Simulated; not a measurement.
ZnCdS₂

The calculation's input:

```
crystal:
  lattice:
    - [3.9570878724, 0.0, 0.0]
    - [0.0, 3.9570878724, 0.0]
    - [0.0, 0.0, 5.7008858452]
  atoms:
    - { symbol: Zn, position: [0.0, 0.0, 0.5] }
    - { symbol: Cd, position: [0.5, 0.5, 0.0] }
    - { symbol: S, position: [0.5, 0.0, 0.2759632939] }
    - { symbol: S, position: [0.0, 0.5, 0.7240367061] }
kpoints:
  mp_grid: { grid: [6, 6, 4] }
  band_path:
    path:
      - [0.0, 0.0, 0.0]
      - [0.0, 0.5, 0.0]
      - [0.5, 0.5, 0.0]
      - [0.0, 0.0, 0.5]
      - [0.0, 0.5, 0.5]
      - [0.5, 0.5, 0.5]
    npoints: 1
hamiltonian:
  xc: pbe
scf:
  occupations: { method: fixed }
  n_extra_bands: 10
magnetization:
  noncollinear: true
  spin_orbit: true
output:
  forces: true
  stress: true
  eigenvalues: true
  write_density: true
  write_potential: true
  elf: true
  volumetric_format: npy
```

Launched as:

```sh
dft run input.yaml --threads 2 --pin off --max-ram 2211MiB --backend cpu --events-out ev --progress --plain --runs-dir out
```

Below, planes, directions and counts refer to the conventional cell (a = 3.96 Å, b = 3.96 Å, c = 5.70 Å, α = 90.00°, β = 90.00°, γ = 90.00°).

Space group P-4m2; a structure from a database of computed crystals, not necessarily the ambient phase; started from the database structure prototype, which need not be the ambient phase.

Computed with an electronic-structure code, DFT, PBE with spin-orbit coupling, plane waves, PAW.

**Predict the valence pseudo-density and electron localisation function between the atoms.**

Zn–S (2.35 Å): ρ is about 0.5 e/Å³ halfway; the ELF peaks at about 0.90 in the valence shell of S, 0.8 Å from its nucleus, and is about 0.55 at the midpoint.

**Metal or insulator at this level of theory?**

It is gapped, with a Kohn–Sham gap of 1.4 eV on the k-point mesh (the band edges may lie off the mesh, which would make the gap smaller).

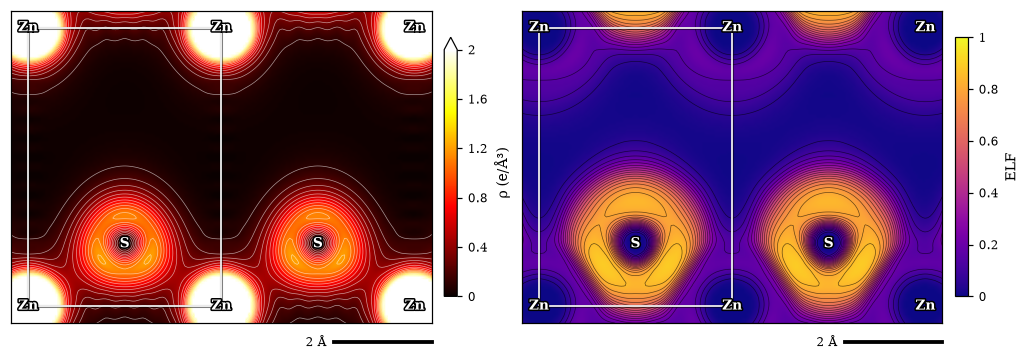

Computed valence pseudo-density and electron localisation function on the (100) plane of the conventional cell, in this order. 

The density is the valence pseudo-density of a PAW calculation; it isn't the true density close to the nuclei.

Time and hardware: the run behind this (4 atoms in its input) took 62 s of wall time on 2 threads of Arm Neoverse N1, with a peak memory of 0.71 GiB. The host was shared, so the time is rough. The program was a development build.
